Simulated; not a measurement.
# AlO$_{2}$: what the fields show

Input file:

```
crystal:
  lattice:
    - [9.3490740769, 0.0, 0.0]
    - [0.0, 2.9169597871, 0.0]
    - [0.0, 0.0, 4.820404209]
  atoms:
    - { symbol: Al, position: [0.1628980034, 0.25, 0.9579588675] }
    - { symbol: Al, position: [0.8371019966, 0.75, 0.0420411325] }
    - { symbol: Al, position: [0.3371019966, 0.75, 0.4579588675] }
    - { symbol: Al, position: [0.6628980034, 0.25, 0.5420411325] }
    - { symbol: O, position: [0.770972094, 0.25, 0.2300347384] }
    - { symbol: O, position: [0.229027906, 0.75, 0.7699652616] }
    - { symbol: O, position: [0.729027906, 0.75, 0.7300347384] }
    - { symbol: O, position: [0.270972094, 0.25, 0.2699652616] }
    - { symbol: O, position: [0.968571084, 0.25, 0.8453600901], spin: 0.91 }
    - { symbol: O, position: [0.031428916, 0.75, 0.1546399099], spin: 0.91 }
    - { symbol: O, position: [0.531428916, 0.75, 0.3453600901], spin: 0.91 }
    - { symbol: O, position: [0.468571084, 0.25, 0.6546399099], spin: 0.91 }
basis:
  ecutwfc: 420
kpoints:
  mp_grid: { grid: [4, 12, 8] }
  band_path:
    path:
      - [[0.0, 0.0, 0.0], [0.5, 0.0, 0.0], [0.5, 0.5, 0.0], [0.0, 0.5, 0.0], [0.0, 0.0, 0.0], [0.0, 0.0, 0.5], [0.5, 0.0, 0.5], [0.5, 0.5, 0.5], [0.0, 0.5, 0.5], [0.0, 0.0, 0.5]]
      - [[0.5, 0.0, 0.0], [0.5, 0.0, 0.5]]
      - [[0.0, 0.5, 0.0], [0.0, 0.5, 0.5]]
      - [[0.5, 0.5, 0.0], [0.5, 0.5, 0.5]]
    npoints: 10
hamiltonian:
  xc: pbe
scf:
  occupations: { method: gaussian, width: 0.01 }
  n_extra_bands: 30
output:
  forces: true
  stress: true
  eigenvalues: true
  populations: true
  dos: { projected: true, de: 0.02, nscf_kmesh: { grid: [6, 18, 12] } }
  bader: false
  write_density: true
  write_potential: true
  elf: true
  volumetric_format: npy
magnetization:
  spin_polarized: true
checkpoint:
  read: start.run
  write: ck
  compress: false
  write_wavefunctions: false
  write_every: 100000
```

Command:

```sh
dft run input.yaml --threads 2 --pin off --max-ram 5120MiB --backend cpu --events-out ev --progress --plain --runs-dir out
```

Below, planes, directions and counts refer to the conventional cell (a = 9.35 Å, b = 2.92 Å, c = 4.82 Å, α = 90.00°, β = 90.00°, γ = 90.00°).

Space group Pnma; spin-polarised.

These are results of an electronic-structure code, DFT PBE, scalar-relativistic, plane waves, PAW, not measurements.

In a PAW calculation such maps are meaningful between the atoms, not at the nuclei.

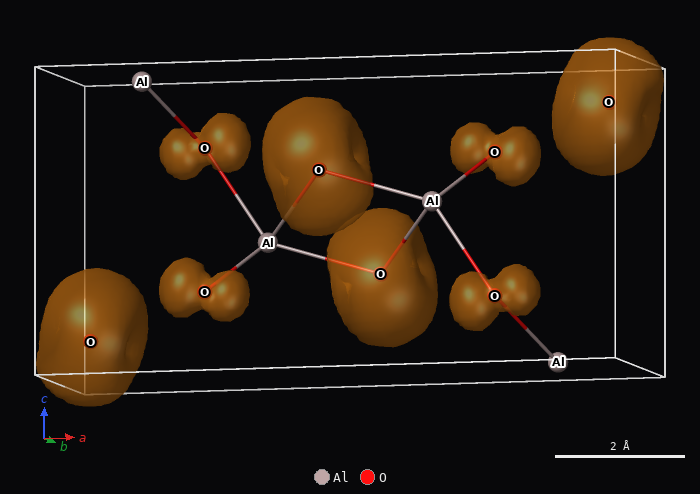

Figure 1. Isosurface of the magnetisation density (up minus down) at +0.03 e/Å³ (orange), seen at an oblique angle. Sticks mark near contacts.

Question: Describe the spin distribution.

Answer: The largest spin moments sit on O: +0.8 μB (×4) in one cell of 12 atoms: parallel main moments (a ferromagnetic arrangement) in this solution. The cell of the calculation (12 atoms) carries 4.0 μB of net spin moment.

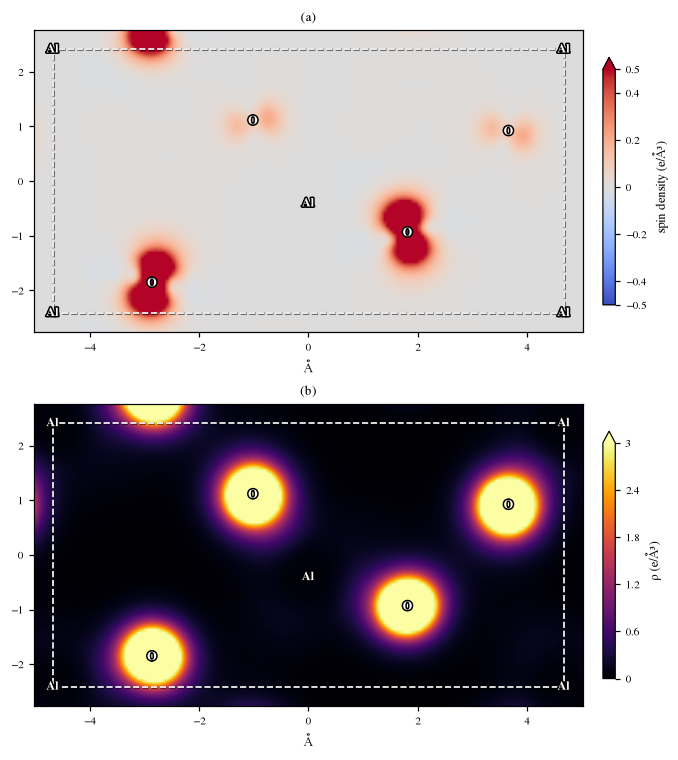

Figure 2. (a) spin density; (b) valence electron density on the (010) plane of the conventional cell.

Question: Interpret the plot.

Answer: The section cuts through Al and O sites.
Al–O (1.81 Å): ρ at the midpoint is about 0.71 e/Å³.
Al–O (1.90 Å): ρ is about 0.58 e/Å³ halfway.
Between the atoms the lowest density in this plane is 0.007 e/Å³.

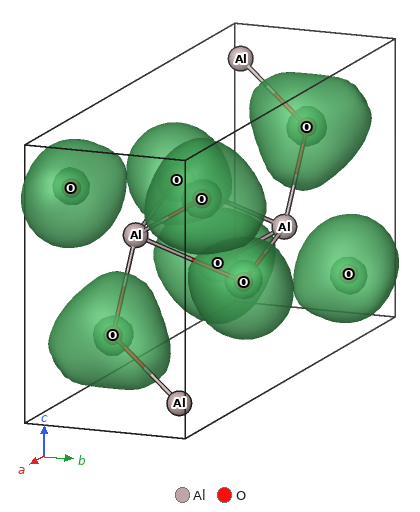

Figure 3. Isosurface of the ELF at 0.65 (green), seen slightly off an axis. Core shells and regions of very low density are left out. Sticks mark near contacts.

Question: Describe the localisation domains.

Answer: The surface consists of eight regions on O in which the atom's valence shell and bonds are merged, counted in one cell of 12 atoms. Regions shared between cells count once.


Al–O (1.81 Å): the ELF peaks at about 0.85 in the valence shell of O, 0.7 Å from its nucleus, and is about 0.85 at the midpoint. Al–O (1.90 Å): the ELF peaks at about 0.90 in the valence shell of O, 0.6 Å from its nucleus, and is about 0.80 at the midpoint.

The run behind this (12 atoms in its input, 2 SCF iterations) needed 4.9 min of wall time on 2 threads of Intel Xeon at 2.5 GHz (Skylake/Cascade Lake), with a peak memory of 1.8 GiB. The host was shared, and the program was a development build.
